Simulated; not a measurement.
**Al3Cu2: 8 runs along one coordinate**

System: Al3Cu2 (5 atoms in the cell).
Method: DFT PBEsol, scalar-relativistic, plane waves, PAW, no spin polarisation.

The 8 runs differ only in the geometry, by a strain of the cell at fixed fractional positions. Against run 5, the strain is εxx = η and εyy = η. The structure derives from a Materials Project entry.

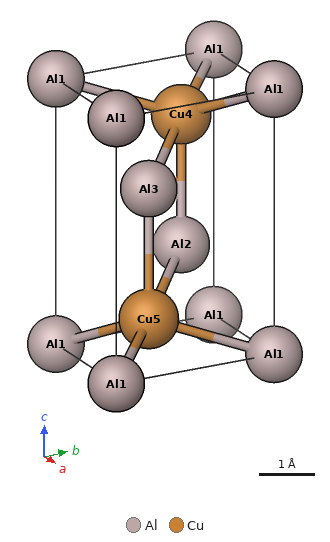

Figure 1. The structure of run 5 (ball-and-stick view of the cell of the calculation, seen slightly off an axis; atoms are numbered from 1 in the order of the input). An atom can appear more than once, as a periodic image.

### Input of run 5
```yaml
crystal:
  lattice:
    - [4.1600643854, 0.0, 0.0]
    - [-2.0800321927, 3.6027214392, 0.0]
    - [0.0, 0.0, 4.9821008425]
  atoms:
    - { symbol: Al, position: [0.0, 0.0, 0.0] }
    - { symbol: Al, position: [0.3333333333, 0.6666666667, 0.3515059809] }
    - { symbol: Al, position: [0.6666666667, 0.3333333333, 0.6484940191] }
    - { symbol: Cu, position: [0.3333333333, 0.6666666667, 0.8422899817] }
    - { symbol: Cu, position: [0.6666666667, 0.3333333333, 0.1577100183] }
basis:
  ecutwfc: 420
kpoints:
  mp_grid: { grid: [12, 12, 10] }
hamiltonian:
  xc: pbesol
scf:
  occupations: { method: gaussian, width: 0.15 }
output:
  forces: true
  stress: true
  eigenvalues: true
```

Command:
```bash
dft run input.yaml --threads 1 --pin off --max-ram 2560MiB --backend cpu --events-out ev --progress --plain --runs-dir out
```

Run 4 differs from it as follows:
```diff
-    - [4.1600643854, 0.0, 0.0]
-    - [-2.0800321927, 3.6027214392, 0.0]
+    - [4.0371068174, 0.0, 0.0]
+    - [-2.0185534087, 3.4962370616, 0.0]
```

### Results, with one run withheld

| run | strain parameter η (%) | free energy per atom, from the lowest run given (meV) | pressure (GPa) |
| --- | --- | --- | --- |
| 1 | −7.3892 | 107.45 | 19.11 |
| 2 | −5.9113 | 54.84 | 13.16 |
| 3 | −4.4335 | 19.71 | 8.04 |
| 4 | −2.9557 | ? | ? |
| 5 | 0.0000 | 0.00 | −3.07 |
| 6 | 1.4778 | 15.77 | −5.60 |
| 7 | 3.6946 | 54.35 | −8.54 |
| 8 | 4.4335 | 70.42 | −9.32 |

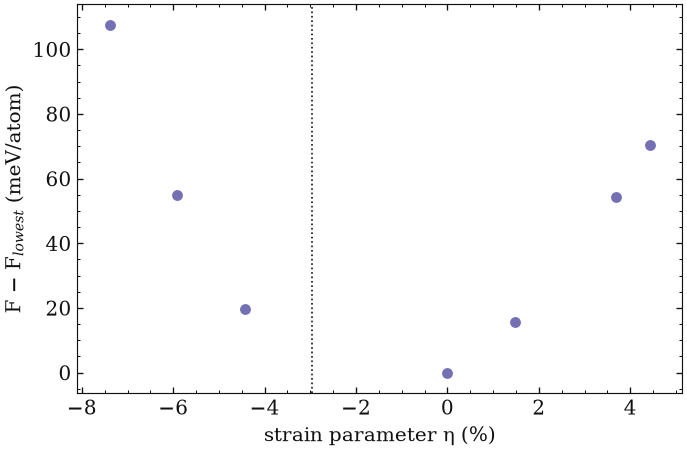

Figure 2. Free energy per atom of the runs given; the dotted line marks run 4.

Fit the runs given and predict run 4.

A cubic polynomial in the coordinate, fitted to the 7 runs given, misses them by at most 0.09 meV per atom. With x = η + 1.1612, it reads F = −5.625 + 1.8566 x + 2.624 x² − 0.094502 x³ (meV per atom). At run 4 it gives 0.04 meV per atom, and the run itself gives 0.12. The fit has its minimum at η = −1.5085 %.

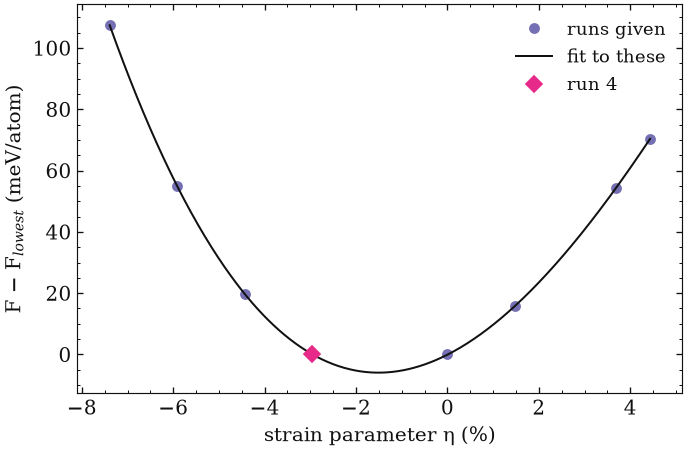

Figure 3. The fit and the withheld run.

### Output, shortened to warnings, some set-up lines, iterations and results (run 4)
```
Basis set: ecut = 420 eV, 1385 PW (Γ), exchange–correlation on 54×54×72 points (8 copies of the dense FFT grid, shifted against one another)
Symmetry: 12 space group operations
k-points: 162 of 1440
Initial density: superposition of atomic densities (neutral atoms: chi_scale 0, normalization atom), corrected by the library's trained network
[...]
SCF iter   1: F=—  HF=-14752.028817 eV  |F-HF|=—  |Δ(HF+E_count)|=         —  Δρ=1.23e-2  dr2=6.53e-2  ethr=1.77e-3  ⟨swp⟩=6.0  Hψ=20748  notcnv=0
SCF iter   2: F=—  HF=-14752.017218 eV  |F-HF|=—  |Δ(HF+E_count)|=   1.16e-2  Δρ=1.58e-3  dr2=2.69e-3  ethr=1.39e-4  ⟨swp⟩=2.0  Hψ=8430  notcnv=0  defer=18
SCF iter   3: F=—  HF=-14752.016283 eV  |F-HF|=—  |Δ(HF+E_count)|=   9.35e-4  Δρ=1.62e-3  dr2=2.48e-3  ethr=5.73e-6  ⟨swp⟩=2.0  Hψ=6287  notcnv=0  defer=18
SCF iter   4: F=—  HF=-14752.015830 eV  |F-HF|=—  |Δ(HF+E_count)|=   4.53e-4  Δρ=7.36e-4  dr2=6.36e-4  ethr=5.28e-6  ⟨swp⟩=1.0  Hψ=4544  notcnv=0  defer=18
SCF iter   5: F=—  HF=-14752.015697 eV  |F-HF|=—  |Δ(HF+E_count)|=   1.33e-4  Δρ=2.05e-4  dr2=5.34e-5  ethr=1.35e-6  ⟨swp⟩=1.8  Hψ=4848  notcnv=0  defer=18
SCF iter   6: F=—  HF=-14752.015639 eV  |F-HF|=—  |Δ(HF+E_count)|=   5.80e-5  Δρ=4.51e-5  dr2=2.72e-6  ethr=1.14e-7  ⟨swp⟩=2.4  Hψ=6601  notcnv=0  defer=18
SCF iter   7: F=-14752.015639 eV  HF=-14752.015639 eV  |F-HF|=3.68e-8  |Δ(HF+E_count)|=   6.36e-7  Δρ=9.89e-6  dr2=6.39e-8  ethr=2.13e-10  ⟨swp⟩=6.3  Hψ=22836  notcnv=0
SCF 1 converged in 7 iterations: F = -14752.015639 eV  dr2 = 6.39e-8
SCF converged after 7 iterations
Free energy (F): -14752.015639 eV
Harris-Foulkes:  -14752.015639 eV  (|F-HF|=3.68e-8)
Internal energy: -14752.002377 eV  (E = F + TS)
E sigma→0 (E₀):  -14752.009008 eV
Entropy (-TS):   -0.013261 eV (-2.652 meV/atom)
Fermi energy:    11.686143 eV
--- Per-component energies (eV) ---
  E_band       = -916.774657
  E_kinetic    = 674.379663
  E_local      = -11563.322593  (includes V_loc(G=0)·N_el)
  E_nonlocal   = 802.612336
  E_hartree    = 5193.085037
  E_xc         = -300.580149
  E_vxc        = -324.013493  (∫ρ·V_xc dr)
  E_paw        = -4607.616047  (= ΣΔE_a)
  E_vpaw       = -892.613418  (= ΣTr[D̂ρ^β])
  E_aug_tail   = 0.000450  (compensation charges beyond the density's cutoff)
  E_ewald      = -4951.030896
  E_core_change = 0.469821  (= ΣΔE_core)
  E_smearing   = -0.013261  (= −TS)
  E_closure    = 0.000000  (closes the sum)
  Σ components = -14752.015639   (vs F -14752.015639, Δ=0.00e0)
--- Forces (eV/Å), atoms counted from 1 ---
  atom   1  Al     0.00000000    -0.00000000     0.00000000
  atom   2  Al     0.00000000    -0.00000000     0.01813146
  atom   3  Al     0.00000000     0.00000000    -0.01813146
  atom   4  Cu    -0.00000000    -0.00000000    -0.03856470
  atom   5  Cu     0.00000000     0.00000000     0.03856470
  max |Σ_I F_I| component: 6.65e-18 eV/Å
--- Stress (GPa, compression-positive) ---
        4.657658       0.000000      -0.000000
        0.000000       4.657658       0.000000
       -0.000000      -0.000000       1.693094
  P = ⅓ Tr σ = 3.6695 GPa (36.695 kbar)
```

Cost: 8 timed runs behind this (PBEsol single point; inputs of 5 atoms) took 6 to 8.8 s of wall time each (median 7.1 s), on one thread of AMD EPYC 9R45 (Zen 5). The hosts were shared, and the program was a development build.
